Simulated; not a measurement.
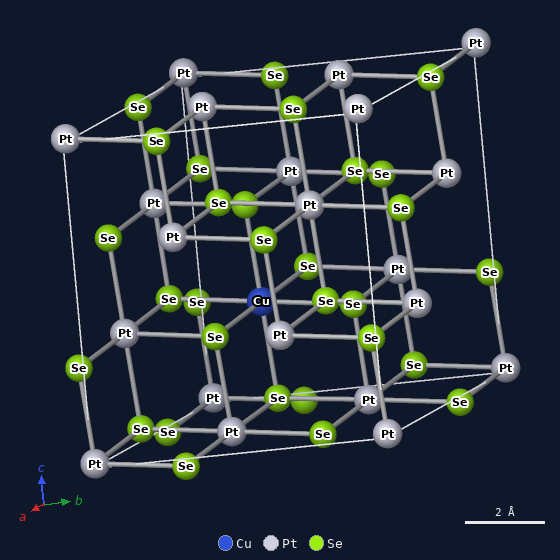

The crystal in a ball-and-stick representation, seen slightly off an axis. The supercell is drawn as a box. The host is PtSe$_{2}$, in a cell of 27 sites, and the cell carries a charge of -1.

Q: Which defect is modelled here, and what are its neighbours?

A: Copper on a platinum site (a substitutional impurity). It is bonded to six Se in a distorted octahedral arrangement at about 2.6 Å.

The numbers come from DFT PBE, scalar-relativistic, plane waves, PAW, using plane waves up to 420 eV, k-grid 2×2×2, Gaussian smearing of 0.01 eV, collinear spins.

Q: Does the defect carry a magnetic moment?

A: Yes, 2.0 μB in the cell.

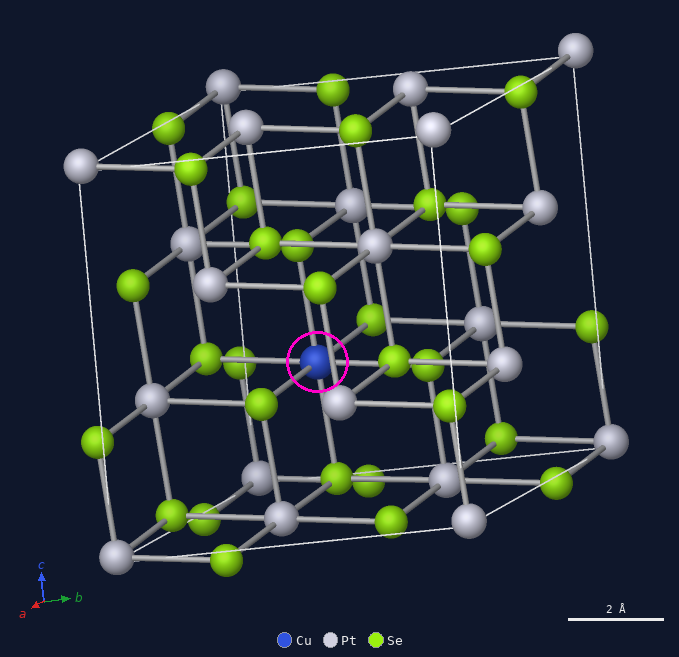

The same cell with a ring at the defect's site.

The atoms were relaxed in the host's cell with DFT PBE, scalar-relativistic, plane waves, PAW.

Time and hardware: the PBE relaxation behind this (27 atoms in its input) took 2.3 min on 4 threads of virtual AMD Turin (Zen 5), with a peak memory of 4.1 GiB. The machine was shared, so the time is rough. The program was a development build.
